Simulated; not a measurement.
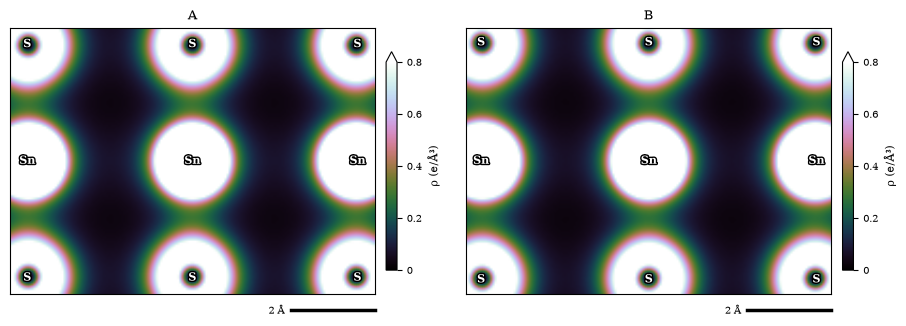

SnS. The valence electron density of two cells that differ in size, on the (11̄0) plane of each (indices in the axes of the calculation cell), at one length scale and on one colour scale; one has 21.5 and the other 22.6 Å³ an atom.

The calculation used DFT LDA, scalar-relativistic, plane waves, PAW.

Core electrons are frozen (PAW), and the valence fields are smoothed inside the atomic spheres.

The larger cell:

```cif
data_structure
_symmetry_space_group_name_H-M 'P 1'
_symmetry_Int_Tables_number 1
_cell_length_a 3.9958
_cell_length_b 3.9958
_cell_length_c 3.9958
_cell_angle_alpha 60.000
_cell_angle_beta 60.000
_cell_angle_gamma 60.000
_cell_volume 45.11
loop_
_atom_site_label
_atom_site_type_symbol
_atom_site_fract_x
_atom_site_fract_y
_atom_site_fract_z
_atom_site_occupancy
Sn1 Sn 0.50000 0.50000 0.50000 1
S1 S 0.00000 0.00000 0.00000 1
```

The smaller cell: a = 3.935 Å, b = 3.935 Å, c = 3.935 Å, α = 60.00°, β = 60.00°, γ = 60.00°.

Which is the denser cell? Describe the effect of the change.

Panel A is the smaller cell, by 5 % in volume. From the larger cell to the smaller, Sn–S goes from 2.83 to 2.78 Å, and the density at its midpoint from 0.27 to 0.29 e/Å³; the pressure goes from 1.4 to 5 GPa.

Wall times with 2 atoms in the input: LDA single point, 1.9 s; LDA cell relaxation, 9.4 s. They ran on one thread of Intel Xeon Platinum 8175M (Skylake/Cascade Lake). The times give a sense of scale, and aren't a controlled comparison. The hosts were shared with other jobs. The program was a development build.
